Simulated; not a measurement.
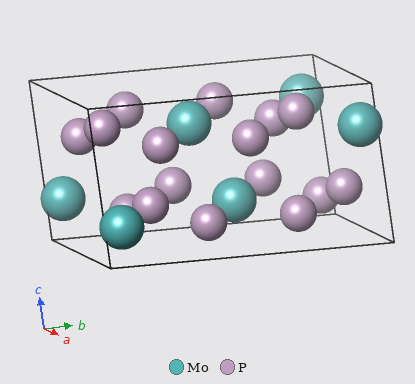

An orthographic spheres-only view of the structure, slightly off an axis. One conventional unit cell is framed, with atoms on its boundary repeated.

MoP4, space group C2/c (No. 15), a = 5.32 Å, b = 11.17 Å, c = 5.86 Å, α = 90.00°, β = 110.80°, γ = 90.00°.

Theory: DFT r2SCAN, scalar-relativistic, plane waves, PAW. Numerical settings: a 500 eV plane-wave basis, k-points about 0.17 Å⁻¹ apart, Gaussian smearing of 0.1 eV, no spin polarisation.

Question: Metal or not?

Answer: A metal: bands cross the Fermi level.

Question: Under what pressure is the structure?

Answer: The computed pressure is 0.0 GPa, close to zero.

The initial geometry was a structure as deposited in the Crystallography Open Database. Earlier steps of the study may have refined or changed the cell and positions. It went into a calculation with the program.

A run of the r2SCAN single point behind this (10 atoms in its input) took 1.8 min of wall time on 2 threads of virtual AMD Turin (Zen 5), with a peak memory of 1.5 GiB. The host was shared, and the program was a development build.
